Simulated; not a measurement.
Ti3AlC2: several calculations on one system

**1. Relaxation**

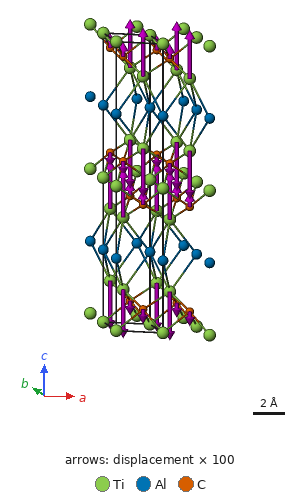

A relaxation of solid Ti3AlC2 (set up in P6_3/mmc). The starting structure is drawn; purple arrows show the displacements (the part carried along by the change of the cell is left out), magnified 100 times.

A ball-and-stick model of the cell of the calculation, repeated 2 × 2 × 1 with one cell outlined, seen slightly off an axis.

Case: volume × 1.10, shape and atoms relaxed.

These are results of DFT r2SCAN, scalar-relativistic, plane waves, PAW, not measurements. (plane-wave cutoff 500 eV; k-point mesh 12 × 12 × 2; occupations gaussian; smearing width 0.1 eV; no spin polarisation; cell relaxed at fixed volume; force threshold 0.01 eV/Å; at most 30 steps)

**Which element moves most?**

Titanium: up to 0.033 Å, against 0.010 Å for carbon.

**What happened in the run?**

Over 4 accepted moves (6 points after the start) the energy falls by 1.8 meV per atom. Largest force component: 0.35 eV/Å at the start, 0.00019 eV/Å at the end. The pressure goes from −13.90 to −12.77 GPa. The line search rejected the trial step at point 4 of the run, counted from 0. At 1 point the geometry stayed and the basis and grid were re-selected for the new cell (energy shift of less than 0.05 meV per atom at most each time). The largest moves relative to the cell, 0.033 Å, are those of Ti atoms. Largest moves by element: Ti 0.033 Å, C 0.010 Å. Al stays in place. The drawn cell changes at constant volume: a = b 3.162 → 3.157 Å (−0.2 %), c 19.308 → 19.375 Å (+0.3 %). Some distances before and after: Al–Ti 3.029 → 3.060 Å, Ti–Ti 3.023 → 3.002 Å, C–Ti 2.122 → 2.110 Å, C–Ti 2.257 → 2.252 Å. The space group stays P6_3/mmc (No. 194).

**2. Relaxation**

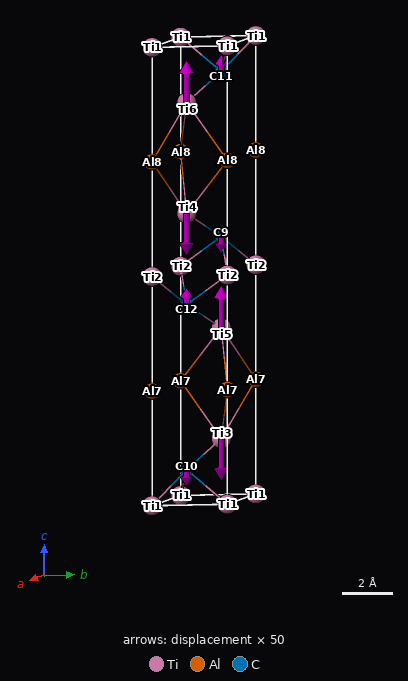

A relaxation of a crystal of Ti3AlC2 (set up in P6_3/mmc) (coarse preliminary run). The starting structure is drawn; purple arrows show the displacements (the part carried along by the change of the cell is left out), magnified 50 times.

Style: ball-and-stick. Shown: the cell of the calculation, slightly off an axis.

Method: DFT r2SCAN, scalar-relativistic, plane waves, PAW. Set-up: plane-wave cutoff 500 eV; k-point mesh 6 × 6 × 1; occupations gaussian; smearing width 0.1 eV; no spin polarisation; cell and atoms relaxed; force threshold 0.05 eV/Å; at most 80 steps.

> Which element moves most?

Titanium: up to 0.035 Å, against 0.014 Å for carbon.

> Describe the change and its energy.

The largest moves relative to the cell, 0.035 Å, are those of Ti3, Ti4, Ti5 and Ti6. Ti3 goes along −c. Largest moves by element: Ti 0.035 Å, C 0.014 Å. Al stays in place. The drawn cell changes as follows: a = b 3.072 → 3.071 Å (0.0 %), c 18.730 → 18.613 Å (−0.6 %); the volume changes by −0.7 %. Near-neighbour distances that change, for instance: Ti1–Ti3 2.997 → 2.956 Å, Ti3–Al7 2.878 → 2.894 Å, Ti3–C10 2.089 → 2.074 Å, Ti1–C10 2.207 → 2.193 Å. The space group stays P6_3/mmc (No. 194). Over 2 accepted moves (4 points after the start) the energy falls by 57.8 meV per cell of the calculation. The largest force component goes from 0.63 to 0.026 eV/Å. The pressure goes from −2.56 to 0.01 GPa. The line search rejected the trial step at point 1 of the run, counted from 0. The SCF was repeated once at an unchanged geometry on a basis and grid sized afresh for the cell, which shifted the energy by 0.5 meV per cell of the calculation at most.

**3. A change**

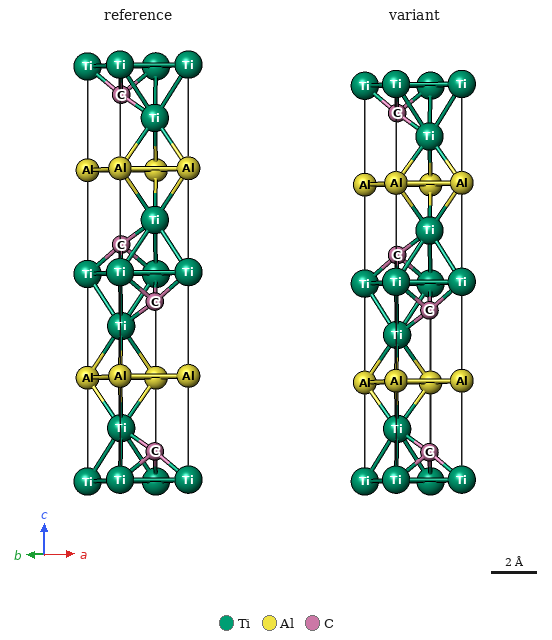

Left: crystalline Ti$_{3}$AlC$_{2}$ (set up in P6_3/mmc). Right: the same structure after one change, at the same scale. The picture is a ball-and-stick view of the cell of the calculation, seen from a free direction.

The calculation used an electronic-structure code, DFT r2SCAN, scalar-relativistic, plane waves, PAW. (plane-wave cutoff 500 eV; k-point mesh 12 × 12 × 2; occupations gaussian; smearing width 0.1 eV; no spin polarisation)

Question: Which change leads from the left to the right?

Answer: The volume is changed by −12.0 %. The cell's shape and the atoms are relaxed at that volume.

Question: And its effect?

Answer: The volume changes by −12.0 %, with a = b 3.069 → 2.949 Å (−3.9 %), c 18.632 → 17.762 Å (−4.7 %). The largest moves relative to the cell, 0.074 Å, are those of Ti atoms. By element the largest moves are Ti 0.074 Å, C 0.022 Å. Al stays in place. Some distances before and after: Al–Ti 2.895 → 2.711 Å, Al–Al 3.069 → 2.949 Å, Ti–Ti 3.069 → 2.949 Å, C–Ti 2.194 → 2.115 Å. The space group stays P6_3/mmc (No. 194). The energy rises by 119 meV per atom. The pressure goes from 0.0 to 28.1 GPa.

Wall time of the runs with 12 atoms in the input: r2SCAN cell relaxation, 26 s on 2 threads of virtual AMD Turin (Zen 5); r2SCAN single point, 1.9 min on 2 threads of Intel Xeon at 2.5 GHz (Skylake/Cascade Lake); r2SCAN fixed-volume relaxation (2 runs), 4 to 4.4 min each on 2 threads of Intel Xeon at 2.5 GHz (Skylake/Cascade Lake). Launch command: `dft run input.yaml --threads 2 --pin off --max-ram 5120MiB --backend cpu --events-out ev --progress --plain --runs-dir out`. Each time covers all that its run computed. The hosts were shared, so the times are rough. The program was a development build.
